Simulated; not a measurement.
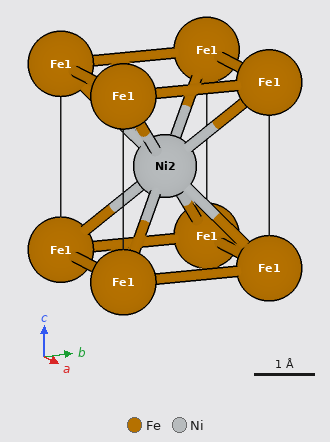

Figure 1. The input geometry of run 1 (ball-and-stick view of the cell of the calculation, seen slightly off an axis; atoms are numbered from 1 in the order of the input). An atom can appear more than once, as a periodic image.

# FeNi: a changed input and its effect

System: FeNi (P4/mmm, 2 atoms in the cell).
Method of run 1: DFT r2SCAN, scalar-relativistic, plane waves, PAW, spin-polarised.

The structure derives from an entry of the Crystallography Open Database. Text and figures count atoms from 1; the logs count them from 0 in places.

The input, run 1:
```yaml
crystal:
  lattice:
    - [2.6740049973, 0.0, 0.0]
    - [0.0, 2.6740049973, 0.0]
    - [0.0, 0.0, 3.2141898994]
  atoms:
    - { symbol: Fe, position: [0.0, 0.0, 0.0], spin: 3.24 }
    - { symbol: Ni, position: [0.5, 0.5, 0.5], spin: 0.78 }
basis:
  ecutwfc: 500
kpoints:
  mp_grid: { grid: [20, 20, 14] }
hamiltonian:
  xc: r2scan
scf:
  occupations: { method: gaussian, width: 0.15 }
output:
  forces: true
  stress: true
  eigenvalues: true
  populations: true
magnetization:
  spin_polarized: true
```

Command:
```bash
dft run input.yaml --threads 1 --pin off --max-ram 2560MiB --backend cpu --events-out ev --progress --plain --runs-dir out
```

Hardware: 1 thread of Arm Neoverse V1, 24 GiB of memory available, shared host.

Output, shortened to warnings, some set-up lines, iterations and results (run 1):
```
Basis set: ecut = 500 eV, 575 PW (Γ), exchange–correlation on 80×80×96 points (64 copies of the dense FFT grid, shifted against one another)
Symmetry: 16 space group operations
k-points: 528 of 5600
Initial density: superposition of atomic densities (chi_scale 0.1, normalization cell)
[...]
SCF iter   1: F=—  HF=-10330.033714 eV  |F-HF|=—  |Δ(HF+E_count)|=         —  Δρ=8.14e-2 (↑2.13e-2 ↓8.14e-2)  dr2=1.25e0  dr2_τ=1.09e-2  dr2_m=3.44e-1  M=3.978 μB ∫|m|=4.133 …
SCF iter   2: F=—  HF=-10329.997703 eV  |F-HF|=—  |Δ(HF+E_count)|=   3.60e-2  Δρ=2.71e-2 (↑1.79e-2 ↓2.71e-2)  dr2=3.15e-1  dr2_τ=4.99e-3  dr2_m=2.39e-2  M=3.918 μB ∫|m|=4.245 …
SCF iter   3: F=—  HF=-10330.569947 eV  |F-HF|=—  |Δ(HF+E_count)|=   5.72e-1  Δρ=1.45e-2 (↑1.13e-2 ↓1.45e-2)  dr2=5.56e-2  dr2_τ=5.61e-4  dr2_m=5.68e-3  M=3.885 μB ∫|m|=4.302 …
SCF iter   4: F=—  HF=-10330.777762 eV  |F-HF|=—  |Δ(HF+E_count)|=         —  Δρ=1.21e-2 (↑1.21e-2 ↓7.96e-3)  dr2=3.46e-2  dr2_τ=3.49e-4  dr2_m=2.70e-3  M=3.898 μB ∫|m|=4.337 …
SCF iter   5: F=—  HF=-10330.984733 eV  |F-HF|=—  |Δ(HF+E_count)|=   2.07e-1  Δρ=6.66e-3 (↑5.71e-3 ↓6.66e-3)  dr2=9.52e-3  dr2_τ=2.90e-4  dr2_m=6.03e-4  M=3.877 μB ∫|m|=4.336 …
[... 7 lines ...]
SCF iter  13: F=—  HF=-10331.278606 eV  |F-HF|=—  |Δ(HF+E_count)|=   6.35e-6  Δρ=6.14e-5 (↑4.84e-5 ↓6.14e-5)  dr2=7.04e-7  dr2_τ=9.41e-9  dr2_m=4.27e-8  M=3.786 μB ∫|m|=4.274 …
SCF iter  14: F=—  HF=-10331.278614 eV  |F-HF|=—  |Δ(HF+E_count)|=   7.47e-6  Δρ=2.64e-5 (↑2.64e-5 ↓1.67e-5)  dr2=1.00e-7  dr2_τ=1.17e-9  dr2_m=2.65e-8  M=3.786 μB ∫|m|=4.274 …
SCF iter  15: F=—  HF=-10331.278615 eV  |F-HF|=—  |Δ(HF+E_count)|=   8.77e-7  Δρ=9.46e-6 (↑5.84e-6 ↓9.46e-6)  dr2=9.48e-9  dr2_τ=1.16e-10  dr2_m=2.67e-9  M=3.786 μB …
SCF iter  16: F=-10331.278615 eV  HF=-10331.278615 eV  |F-HF|=7.10e-8  |Δ(HF+E_count)|=   1.49e-7  Δρ=8.66e-6 (↑5.53e-6 ↓8.66e-6)  dr2=1.73e-8  dr2_τ=7.96e-11  dr2_m=8.60e-10 …
SCF 1 converged in 16 iterations: F = -10331.278615 eV  dr2 = 1.73e-8
this state was not tested for a lower state beside it, because the mixer in use, unlike msr1, does not test its closes by its own steps (another_mixer; see scf.mixing.algorithm and scf.lower_state_search)
SCF converged after 16 iterations
Magnetization: 3.7863 μB (18.8932 up, 15.1068 down)
Absolute magnetization: 4.2750 μB (∫|ρ↑−ρ↓|, with the PAW one-centre terms)
Spin contamination: 0.1462 ħ² per cell (⟨S²⟩ above its minimum at these occupations)
Per-site moments (μB) at R_I (Å): [(3.0604947610238233, 1.0236240103500485), (0.9021125068932035, 1.0236240103500485)]
Free energy (F): -10331.278615 eV
Harris-Foulkes:  -10331.278615 eV  (|F-HF|=7.10e-8)
Internal energy: -10331.258251 eV  (E = F + TS)
E sigma→0 (E₀):  -10331.268433 eV
Entropy (-TS):   -0.020364 eV (-10.182 meV/atom)
Fermi energy:    18.179542 eV
--- Per-component energies (eV) ---
  E_band       = -568.659732
  E_kinetic    = 627.927991
  E_local      = -5628.132329  (includes V_loc(G=0)·N_el)
  E_nonlocal   = 863.151296
  E_hartree    = 2356.126936
  E_xc         = -191.306577
  E_vxc        = -284.146231  (∫ρ·V_xc dr)
  E_paw        = -3022.585045  (= ΣΔE_a)
  E_vpaw       = -880.526719  (= ΣTr[D̂ρ^β])
  E_aug_tail   = 0.000495  (compensation charges beyond the density's cutoff)
  E_vtau       = 20.801601  (kinetic-family band-sum trace: ∫τ·v_τ [+ j·A + Jᵃ·Aᵃ] dr)
  E_ewald      = -5335.851473
  E_core_change = -0.589544  (= ΣΔE_core)
  E_smearing   = -0.020364  (= −TS)
  E_closure    = 0.000000  (closes the sum)
  Σ components = -10331.278615   (vs F -10331.278615, Δ=0.00e0)
--- Forces (eV/Å), atoms counted from 1 ---
  atom   1  Fe     0.00000000     0.00000000     0.00000000
  atom   2  Ni     0.00000000     0.00000000     0.00000000
  max |Σ_I F_I| component: 0.00e0 eV/Å
--- Stress (GPa, compression-positive) ---
       -7.045836       0.000000       0.000000
        0.000000      -7.045836       0.000000
        0.000000       0.000000       6.208610
  P = ⅓ Tr σ = -2.6277 GPa (-26.277 kbar)
--- Löwdin populations: 2 sites ---
  site symbol       q [e]    m [muB]
     0     Fe     15.6782     3.0953
     1     Ni     17.8038     0.8803
  spilling = 0.015235 (of n_electrons = 34.000000)
```

The input of run 2 differs as follows (lines with − go, lines with + come):
```diff
-    - [2.6740049973, 0.0, 0.0]
-    - [0.0, 2.6740049973, 0.0]
-    - [0.0, 0.0, 3.2141898994]
+    - [2.5677029425, 0.0, 0.0]
+    - [0.0, 2.5677029425, 0.0]
+    - [0.0, 0.0, 3.4858316077]
```

Predict how the results change.

With the same functional and potentials, run 2 lies 51.6 meV per atom lower. The net moment of the cell goes from 3.79 to 3.60 μB. The pressure goes from −2.63 to −5.09 GPa. The SCF takes 15 iterations against 16. The plane waves at Γ go from 575 to 601.

Output, shortened to warnings, some set-up lines, iterations and results (run 2):
```
Basis set: ecut = 500 eV, 601 PW (Γ), exchange–correlation on 80×80×108 points (64 copies of the dense FFT grid, shifted against one another)
Symmetry: 16 space group operations
k-points: 528 of 5600
Initial density: superposition of atomic densities (chi_scale 0.1, normalization cell)
[...]
SCF iter   1: F=—  HF=-10330.129240 eV  |F-HF|=—  |Δ(HF+E_count)|=         —  Δρ=7.61e-2 (↑2.18e-2 ↓7.61e-2)  dr2=1.28e0  dr2_τ=1.08e-2  dr2_m=2.40e-1  M=3.829 μB ∫|m|=4.036 …
SCF iter   2: F=—  HF=-10330.119372 eV  |F-HF|=—  |Δ(HF+E_count)|=   9.87e-3  Δρ=2.72e-2 (↑1.82e-2 ↓2.72e-2)  dr2=3.17e-1  dr2_τ=5.17e-3  dr2_m=2.43e-2  M=3.760 μB ∫|m|=4.158 …
SCF iter   3: F=—  HF=-10330.668823 eV  |F-HF|=—  |Δ(HF+E_count)|=   5.49e-1  Δρ=1.30e-2 (↑1.17e-2 ↓1.30e-2)  dr2=6.03e-2  dr2_τ=5.77e-4  dr2_m=2.99e-3  M=3.712 μB ∫|m|=4.201 …
SCF iter   4: F=—  HF=-10330.864140 eV  |F-HF|=—  |Δ(HF+E_count)|=         —  Δρ=1.15e-2 (↑1.15e-2 ↓8.74e-3)  dr2=4.04e-2  dr2_τ=3.56e-4  dr2_m=1.15e-3  M=3.710 μB ∫|m|=4.217 …
SCF iter   5: F=—  HF=-10331.083651 eV  |F-HF|=—  |Δ(HF+E_count)|=   2.20e-1  Δρ=6.62e-3 (↑5.29e-3 ↓6.62e-3)  dr2=1.02e-2  dr2_τ=3.10e-4  dr2_m=5.78e-4  M=3.686 μB ∫|m|=4.211 …
[... 6 lines ...]
SCF iter  12: F=—  HF=-10331.381773 eV  |F-HF|=—  |Δ(HF+E_count)|=   1.71e-5  Δρ=2.53e-5 (↑2.35e-5 ↓2.53e-5)  dr2=2.46e-7  dr2_τ=2.17e-9  dr2_m=5.03e-9  M=3.600 μB ∫|m|=4.144 …
SCF iter  13: F=—  HF=-10331.381774 eV  |F-HF|=—  |Δ(HF+E_count)|=   4.88e-7  Δρ=2.09e-5 (↑1.70e-5 ↓2.09e-5)  dr2=1.41e-7  dr2_τ=8.92e-10  dr2_m=5.02e-9  M=3.600 μB …
SCF iter  14: F=—  HF=-10331.381775 eV  |F-HF|=—  |Δ(HF+E_count)|=   1.30e-6  Δρ=7.40e-6 (↑5.96e-6 ↓7.40e-6)  dr2=1.76e-8  dr2_τ=1.06e-10  dr2_m=1.22e-9  M=3.600 μB …
SCF iter  15: F=-10331.381775 eV  HF=-10331.381775 eV  |F-HF|=3.27e-9  |Δ(HF+E_count)|=   4.45e-8  Δρ=6.64e-6 (↑3.41e-6 ↓6.64e-6)  dr2=1.33e-8  dr2_τ=3.31e-11  dr2_m=7.67e-10 …
SCF 1 converged in 15 iterations: F = -10331.381775 eV  dr2 = 1.33e-8
this state was not tested for a lower state beside it, because the mixer in use, unlike msr1, does not test its closes by its own steps (another_mixer; see scf.mixing.algorithm and scf.lower_state_search)
SCF converged after 15 iterations
Magnetization: 3.6001 μB (18.8001 up, 15.1999 down)
Absolute magnetization: 4.1449 μB (∫|ρ↑−ρ↓|, with the PAW one-centre terms)
Spin contamination: 0.1607 ħ² per cell (⟨S²⟩ above its minimum at these occupations)
Per-site moments (μB) at R_I (Å): [(3.0012799437824986, 1.0381818405609509), (0.7941273595948247, 1.0381818405609509)]
Free energy (F): -10331.381775 eV
Harris-Foulkes:  -10331.381775 eV  (|F-HF|=3.27e-9)
Internal energy: -10331.367027 eV  (E = F + TS)
E sigma→0 (E₀):  -10331.374401 eV
Entropy (-TS):   -0.014748 eV (-7.374 meV/atom)
Fermi energy:    17.904292 eV
--- Per-component energies (eV) ---
  E_band       = -567.499063
  E_kinetic    = 628.564972
  E_local      = -5630.668481  (includes V_loc(G=0)·N_el)
  E_nonlocal   = 863.176163
  E_hartree    = 2358.033526
  E_xc         = -191.306377
  E_vxc        = -284.194362  (∫ρ·V_xc dr)
  E_paw        = -3022.928770  (= ΣΔE_a)
  E_vpaw       = -881.287113  (= ΣTr[D̂ρ^β])
  E_aug_tail   = 0.000482  (compensation charges beyond the density's cutoff)
  E_vtau       = 20.832245  (kinetic-family band-sum trace: ∫τ·v_τ [+ j·A + Jᵃ·Aᵃ] dr)
  E_ewald      = -5335.648999
  E_core_change = -0.589544  (= ΣΔE_core)
  E_smearing   = -0.014748  (= −TS)
  E_closure    = 0.000000  (closes the sum)
  Σ components = -10331.381775   (vs F -10331.381775, Δ=0.00e0)
--- Forces (eV/Å), atoms counted from 1 ---
  atom   1  Fe    -0.00000000     0.00000000     0.00000000
  atom   2  Ni     0.00000000     0.00000000     0.00000000
  max |Σ_I F_I| component: 4.73e-29 eV/Å
--- Stress (GPa, compression-positive) ---
       -6.393819       0.000000       0.000000
        0.000000      -6.393819       0.000000
        0.000000       0.000000      -2.468684
  P = ⅓ Tr σ = -5.0854 GPa (-50.854 kbar)
--- Löwdin populations: 2 sites ---
  site symbol       q [e]    m [muB]
     0     Fe     15.6894     3.0190
     1     Ni     17.8092     0.7770
  spilling = 0.014746 (of n_electrons = 34.000000)
```

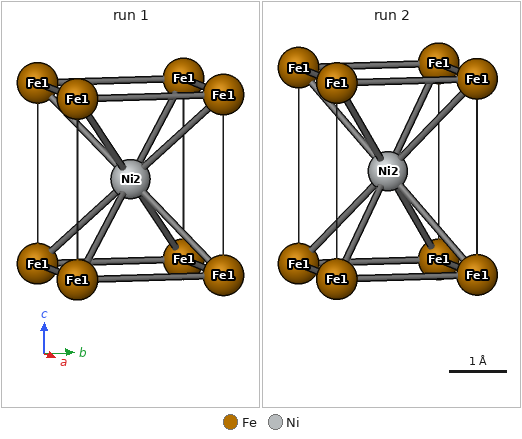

Figure 2. The two input geometries at one scale (ball-and-stick view of the cell of the calculation, seen slightly off an axis). No atom moves by more than 0.005 Å relative to the cell. The drawn cell changes at constant volume: a = b 2.674 → 2.568 Å (−4.0 %), c 3.214 → 3.486 Å (+8.5 %). Among the contacts that change: Fe1–Fe1 2.674 → 2.568 Å, Ni2–Ni2 2.674 → 2.568 Å, Fe1–Ni2 2.482 → 2.517 Å.

The two runs side by side:

| quantity | run 1 | run 2 |
| --- | --- | --- |
| outcome | converged | converged |
| free energy per atom (eV) | −5165.6393 | −5165.6909 |
| energy per atom, smearing taken to zero (eV) | −5165.6342 | −5165.6872 |
| gap on the mesh (eV) | 0.00 | 0.00 |
| net moment of the cell (μB) | 3.79 | 3.60 |
| absolute moment of the cell (μB) | 4.28 | 4.14 |
| pressure (GPa) | −2.63 | −5.09 |
| largest force (eV/Å) | 0.000 | 0.000 |
| SCF iterations | 16 | 15 |
| irreducible k-points | 528 | 528 |
| plane waves at Γ | 575 | 601 |
| wall time (shared host) | 2.7 min | 2.7 min |

For both runs: The electronic state found may not be the lowest one. Warnings: no lower state was ruled out.
